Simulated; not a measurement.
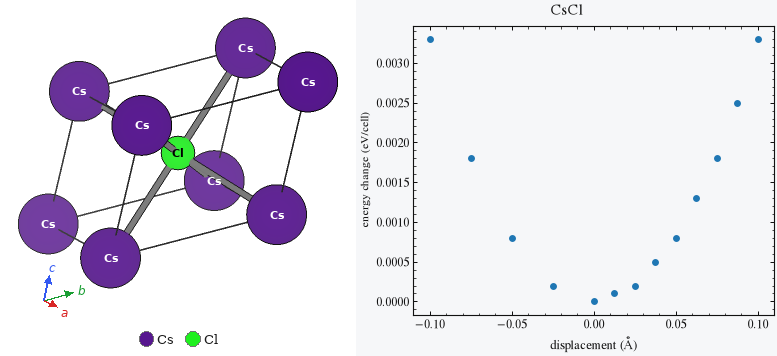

Computed with an electronic-structure code: all atoms of one element of a crystal moved along a line, all else fixed, by plane-wave density functional theory with PAW datasets, free energies less that of the undisturbed cell; scalar-relativistic. Level: LDA, no spin polarisation.

| setting | value |
| --- | --- |
| wave cutoff | 420 eV |
| k mesh | 6×6×6 |
| occupations | Gaussian |
| smearing width | 0.05 eV |
| k shift | (0, 0, 0) (mesh steps) |
| start | as given |
| moved element | Cl |
| direction | (0.5774, 0.5774, 0.5774) (Cartesian unit vector) |

Starting cell:
```yaml
crystal:
  lattice:
    - [0.00000, 3.51000, 3.51000]
    - [3.51000, 0.00000, 3.51000]
    - [3.51000, 3.51000, 0.00000]
  atoms:
    - { symbol: Cs, position: [0.00000, 0.00000, 0.00000] }
    - { symbol: Cl, position: [0.50000, 0.50000, 0.50000] }
```

**Figure.** Energy change against displacement for CsCl, space group Fm-3m (No. 225). The cell is drawn beside the plot.

The points at displacement −0.075, −0.025, 0.05 and 0.1 follow from computed ones by symmetry.

The energy change is 0.0033 eV/cell at displacement −0.1000 Å and 0.0033 eV/cell at 0.1000 Å; the lowest computed point is at displacement 0.0000 Å (0.0000 eV/cell), and no other minimum shows. The harmonic force constant k (E = k x²/2 near the start) is 0.653 eV/Å².

Note: reference crystal is not relaxed.

Cost: 9 of the runs behind this (LDA single point; inputs of 2 atoms) needed 2.2 to 2.7 s of wall time each (median 2.6 s), on one thread of Arm Neoverse N1 (where recorded). Some hosts were shared with other jobs. The program was a development build.
